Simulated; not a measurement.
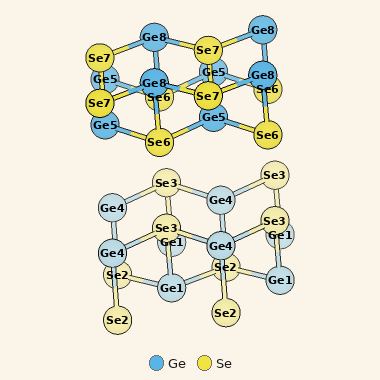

The system is a bilayer of two GeSe sheets, the upper one turned by 180 degrees about the normal (8 atoms in the cell); the picture shows the structure at the first grid point; the lower layer is drawn fainter. The upper layer of a bilayer is slid over the lower one; relaxed at each slide: nothing; the origin of the map has Se6 above Se3; the distance between the facing planes is held at 3.41 Å. Places are given modulo a cell vector. The map is drawn in real space over the plane of the slide. The grid has 4 × 4 points; 12 points were computed and 4 follow by symmetry. Energies are in mJ/m², from the lowest grid point. At a held distance the lowest stacking need not be the one that binds best once the distance relaxes. All numbers below come from an electronic-structure code, DFT PBE+D3(BJ), scalar-relativistic, plane waves, PAW. Settings: cutoff 420 eV, k-mesh 7×6×1, gaussian smearing 0.05 eV, no spin polarisation.

Its coordinates:

```xyz
8
Lattice="3.9629 0.0000 0.0000 0.0000 4.2335 0.0000 0.0000 0.0000 22.7020" Properties=species:S:1:pos:R:3 pbc="T T T"
Ge    2.9721    2.5357    4.5889
Se    0.9907    0.0740    4.5000
Se    2.9721    2.1908    7.1010
Ge    0.9907    0.4190    7.0121
Ge    0.9907   -0.2709   10.5999
Se    2.9721    2.1908   10.5110
Se    0.9907    0.0740   13.1120
Ge    2.9721    1.8458   13.0231
```

Range: slide of the upper layer along the first cell vector from 0.00 to 0.75; slide of the upper layer along the second cell vector from 0.00 to 0.75.

**What will the energy surface look like?**

The lowest grid point is at (2/4, 3/4) of the cell vectors. The highest grid point, (0/4, 0/4) of the cell vectors, lies 66.9 mJ/m² above the lowest. Facing atoms of the upper layer at the lowest point: Ge above no special site, Se above no special site; at the highest: Ge above no special site, Se above Se.

```
second ↓, first →   0/4   1/4   2/4   3/4
              3/4  30.8  13.1   0.0  13.1
              2/4  11.3  16.5  17.1  16.5
              1/4  33.8  28.8  20.9  28.8
              0/4  66.9  31.6   1.7  31.6
```

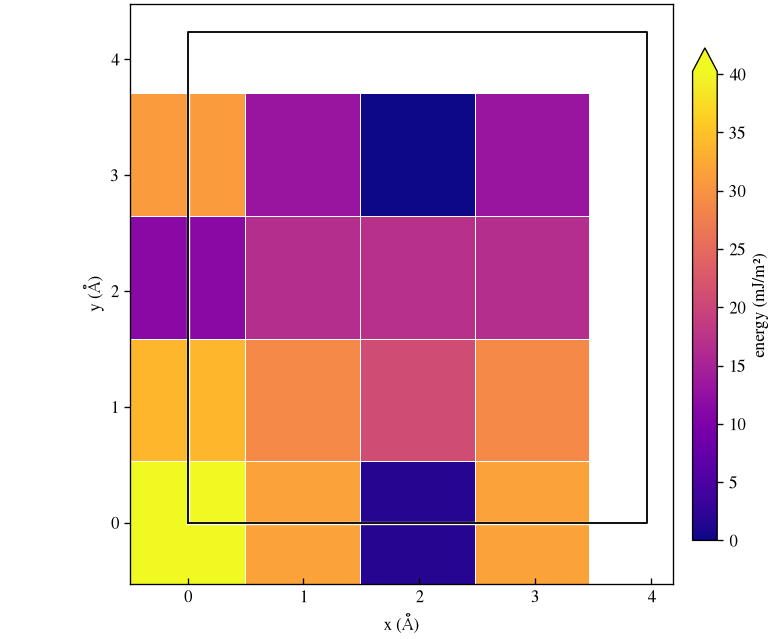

In the figure: one coloured cell a grid point, the outline of one cell of the plane, one colour for all values above the top of the scale.

Each point was launched as `dft run input.yaml --threads 2 --pin off --max-ram 6144MiB --backend cpu --events-out ev --progress --plain --runs-dir out`. Time for the 12 points that were run: 14 min on 2 threads of Arm Neoverse N1 (shared host).

PAW datasets: the set soft_1.
